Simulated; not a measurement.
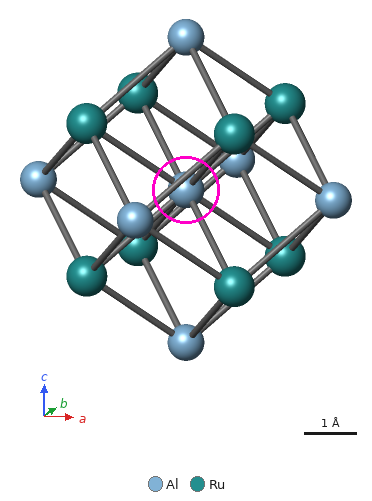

Perfect AlRu. A ball-and-stick model of the atoms within 3.8 Å of one point, seen slightly off an axis.

Computed with an electronic-structure code, DFT PBE, scalar-relativistic, plane waves, PAW. (plane-wave cutoff 420 eV; k-point mesh 4 × 4 × 4; occupations gaussian; smearing width 0.1 eV; collinear spin) The cell is small and the k-mesh coarse, so the numbers are rough. The axes drawn are those of the host's conventional cell.

An aluminium atom is replaced by manganese at the ringed place, in charge state 0. The supercell has 32 sites, and the atoms are relaxed at the host's cell.

### How do the neighbours respond?

In the host the Al atom has 8 Ru at 2.60 Å, 6 Al at 3.00 Å; the Mn atom ends with 8 Ru at 2.58 Å, 6 Al at 3.00 Å. Relaxing the atoms from the host's sites lowers the energy by 0.03 eV. At a tolerance of 0.02 Å the relaxed supercell has space group Fm-3m.

The relaxed defect, seen from the same direction:

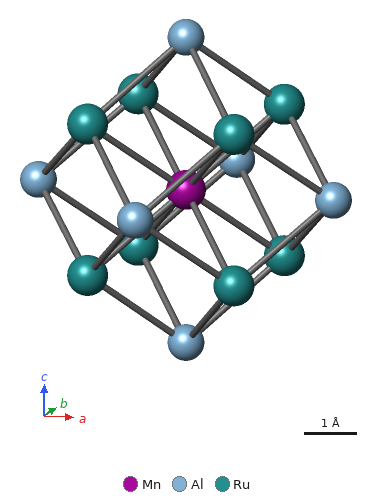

Wall-clock times with 32 atoms in the input, where recorded: PBE single point, 10 s on 4 threads of Arm Neoverse V2; PBE relaxation, 87 s on 4 threads of Intel Xeon 6975P-C (Granite Rapids). The times give a sense of scale, and aren't a controlled comparison. The machines were shared, so the times are rough. The program was a development build.
